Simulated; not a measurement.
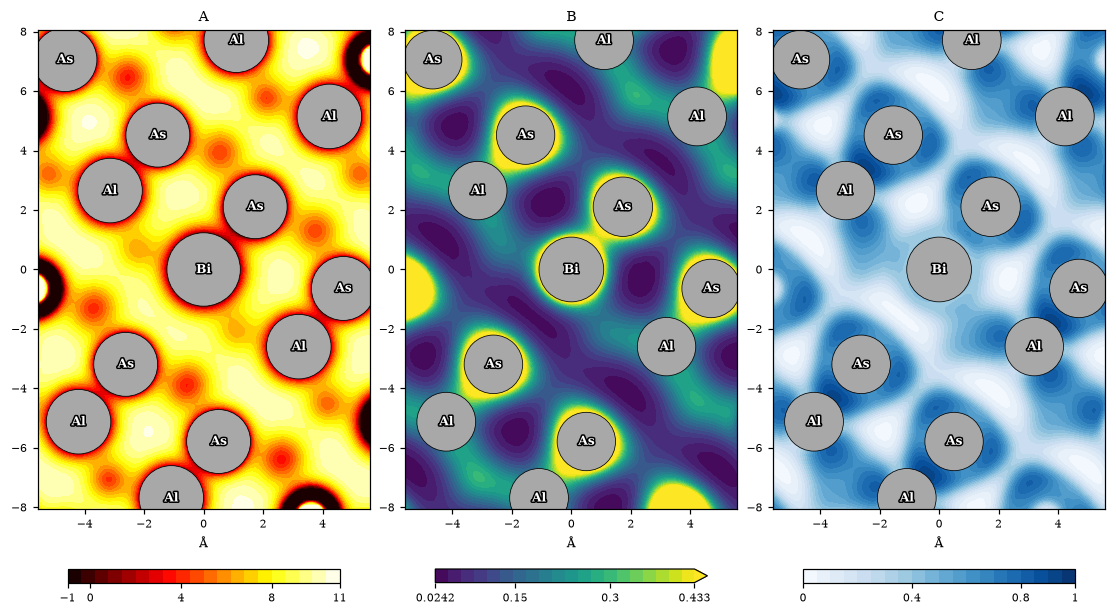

Al23BiAs24 (cell charge +2, with a compensating background) (cell with a defect): 3 fields on the (101̄) plane of the calculation cell, with unlabelled colour scales. Grey discs cover the atomic cores.

All numbers below come from DFT PBE, scalar-relativistic, plane waves, PAW.

Question: Match the panels to the quantities (electron localisation function, electrostatic potential energy of an electron and valence pseudo-density).

Answer: Panel A: electrostatic potential energy of an electron (low next to the atoms, rising into the space between them). Panel B: valence pseudo-density. Panel C: electron localisation function. From the grid: Al–As (2.46 Å): ρ is about 0.47 e/Å³ halfway; the ELF peaks at about 0.95 between the atoms (localised, covalent bonding). Bi–As (2.73 Å): ρ at the midpoint is about 0.41 e/Å³; the ELF peaks at about 0.65 in the valence shell of As, 1.2 Å from its nucleus, and is about 0.60 at the midpoint.

A run of the PBE relaxation behind this (48 atoms in its input) took 2.8 min (wall time) on 4 threads of Arm Neoverse V1, with a peak memory of 3 GiB. The host was shared, so the time is rough. The program was a development build.
